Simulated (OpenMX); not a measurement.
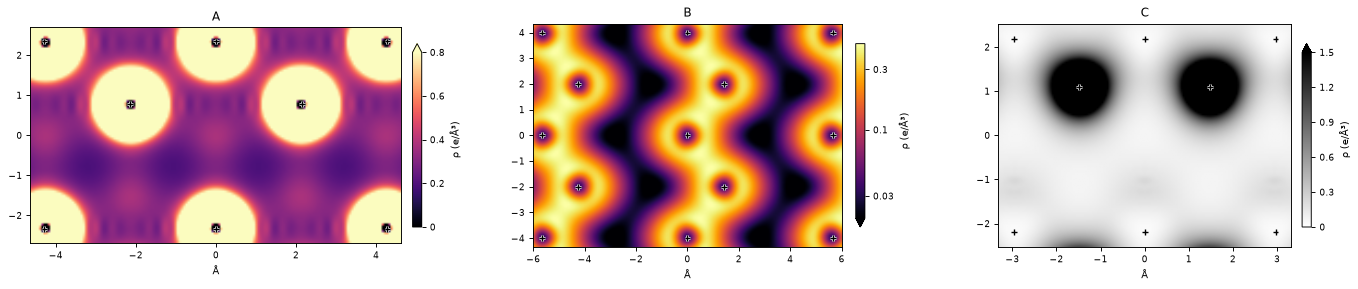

The valence charge density (pseudo) of 3 systems, each on a plane through atoms (crosses mark nuclei in the plane).

Method: Kohn-Sham DFT of a periodic cell, PBE, OpenMX 2013 PBE set in OpenMX 3.8.5.

System 1: AlN, the (100) plane of the conventional cell. Space group I-4m2; a cell that goes back to a database of computed crystals (as listed there, or changed since), not necessarily the ambient phase; computed pressure about 24 GPa in this cell.

System 2: Ge, the (011) plane of the conventional cell. Space group Fd-3m; computed pressure about 5 GPa in this cell.

```cif
data_structure
_symmetry_space_group_name_H-M 'P 1'
_symmetry_Int_Tables_number 1
_cell_length_a 5.6578
_cell_length_b 5.6578
_cell_length_c 5.6578
_cell_angle_alpha 90.000
_cell_angle_beta 90.000
_cell_angle_gamma 90.000
_cell_volume 181.11
loop_
_atom_site_label
_atom_site_type_symbol
_atom_site_fract_x
_atom_site_fract_y
_atom_site_fract_z
_atom_site_occupancy
Ge1 Ge 0.25000 0.25000 0.25000 1
Ge2 Ge 0.75000 0.75000 0.25000 1
Ge3 Ge 0.75000 0.25000 0.75000 1
Ge4 Ge 0.25000 0.75000 0.75000 1
Ge5 Ge 0.00000 0.00000 0.00000 1
Ge6 Ge 0.50000 0.50000 0.00000 1
Ge7 Ge 0.50000 0.00000 0.50000 1
Ge8 Ge 0.00000 0.50000 0.50000 1
```

System 3: Ru, the (110) plane of the conventional cell. Space group P6₃/mmc; computed pressure about 12 GPa in this cell.

```cif
data_structure
_symmetry_space_group_name_H-M 'P 1'
_symmetry_Int_Tables_number 1
_cell_length_a 2.7058
_cell_length_b 2.7058
_cell_length_c 4.2819
_cell_angle_alpha 90.000
_cell_angle_beta 90.000
_cell_angle_gamma 120.000
_cell_volume 27.15
loop_
_atom_site_label
_atom_site_type_symbol
_atom_site_fract_x
_atom_site_fract_y
_atom_site_fract_z
_atom_site_occupancy
Ru1 Ru 0.66667 0.33333 0.75000 1
Ru2 Ru 0.33333 0.66667 0.25000 1
```

> Match each panel to its system.

Panel A is system 3, Ru: the plane holds Ru. Ru–Ru (2.65 Å): the density is about 0.41 e/Å³ at the midpoint. Panel B is system 2, Ge: the plane holds Ge. Ge–Ge (2.45 Å): ρ at the midpoint is about 0.45 e/Å³. Panel C is system 1, AlN: the plane holds Al and N. Al–N (1.84 Å): the density is about 0.7 e/Å³ at the midpoint.

Run times: 3 timed runs behind this (PBE band structure; inputs of 2 atoms) needed 86 s to 7.3 min of wall time each, on one thread of various Arm Neoverse and Intel Xeon processors. Launch command of the longest: `openmx Ru.dat -nt 1 > Ru.std`. The hosts were shared with other jobs.
